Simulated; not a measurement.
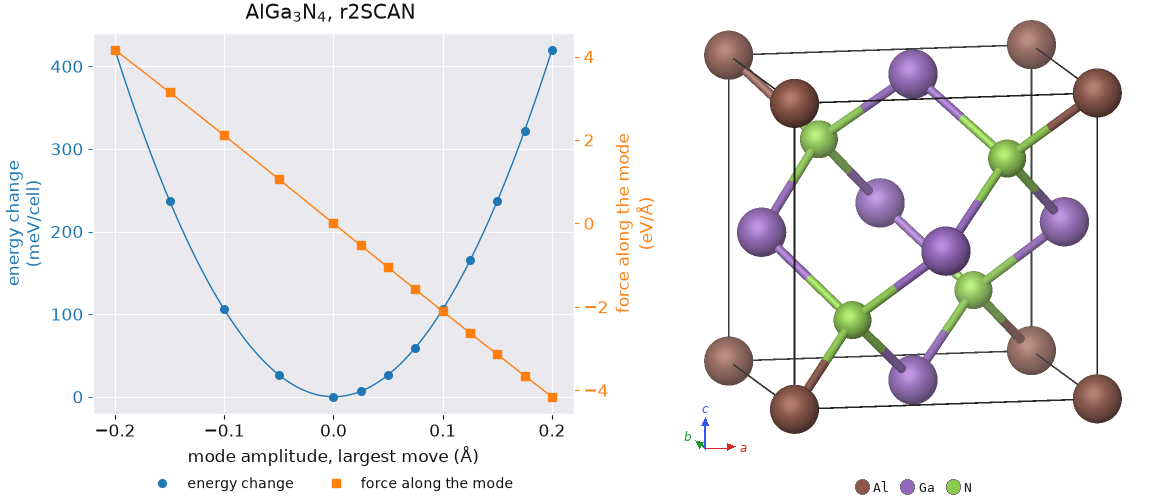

Figure. Energy change and force along the mode against mode amplitude for AlGa₃N₄, space group P-43m (No. 215). The cell is drawn beside the plot.

The points at mode amplitude −0.15, −0.05, 0.1 and 0.2 follow from computed ones by symmetry.

The energy rises on both sides of the starting structure, which is therefore the lowest of these points. The energy change is 419.8 meV/cell at mode amplitude −0.200 Å and 419.8 meV/cell at 0.200 Å; the lowest computed point is at mode amplitude 0.000 Å (0.0 meV/cell), and no other minimum shows. The force along the mode falls from 4.16 eV/Å at mode amplitude −0.200 Å to −4.16 eV/Å at 0.200 Å, and changes sign near 0.000 Å. The harmonic force constant k (E = k x²/2 near the start) is 21.2 eV/Å². The phonon wavenumber is 196 cm⁻¹.

Method: a normal mode of the cell frozen into a crystal at growing amplitude, by plane-wave density functional theory with PAW datasets, free energies less that of the undisturbed cell; scalar-relativistic. Level: r2SCAN, no spin polarisation.

- wave cutoff: 500 eV
- k mesh: 6×6×6
- occupations: Gaussian
- smearing width: 0.05 eV
- k shift: (0, 0, 0) (mesh steps)
- start: relaxed

Starting cell:
```yaml
crystal:
  lattice:
    - [4.46534, 0.00000, 0.00000]
    - [0.00000, 4.46534, 0.00000]
    - [0.00000, 0.00000, 4.46534]
  atoms:
    - { symbol: Al, position: [0.00000, 0.00000, 0.00000] }
    - { symbol: Ga, position: [0.50000, 0.50000, 0.00000] }
    - { symbol: Ga, position: [0.50000, 0.00000, 0.50000] }
    - { symbol: Ga, position: [0.00000, 0.50000, 0.50000] }
    - { symbol: N, position: [0.75535, 0.75535, 0.24465] }
    - { symbol: N, position: [0.75535, 0.24465, 0.75535] }
    - { symbol: N, position: [0.24465, 0.75535, 0.75535] }
    - { symbol: N, position: [0.24465, 0.24465, 0.24465] }
```

Displacement pattern for amplitude 1 (x, y, z for each atom, in the order of the cell):
```tsv
atom	x	y	z
Al1	0.00	0.00	0.00
Ga2	0.00	0.00	0.00
Ga3	0.00	0.00	-1.00
Ga4	0.00	0.00	1.00
N5	0.30	-0.30	0.00
N6	-0.30	-0.30	0.00
N7	0.30	0.30	0.00
N8	-0.30	0.30	0.00
```

Cost: 9 of the runs behind this (r2SCAN single point; inputs of 8 atoms) took 9 to 22 s of wall time each (median 17 s), on 2 threads of Arm Neoverse V2 or Intel Xeon Platinum 8375C (Ice Lake). Launch command: `dft run input.yaml --threads 2 --pin off --max-ram 5120MiB --backend cpu --events-out ev --progress --plain --runs-dir out`. The hosts were shared, so the times are rough. The program was a development build.
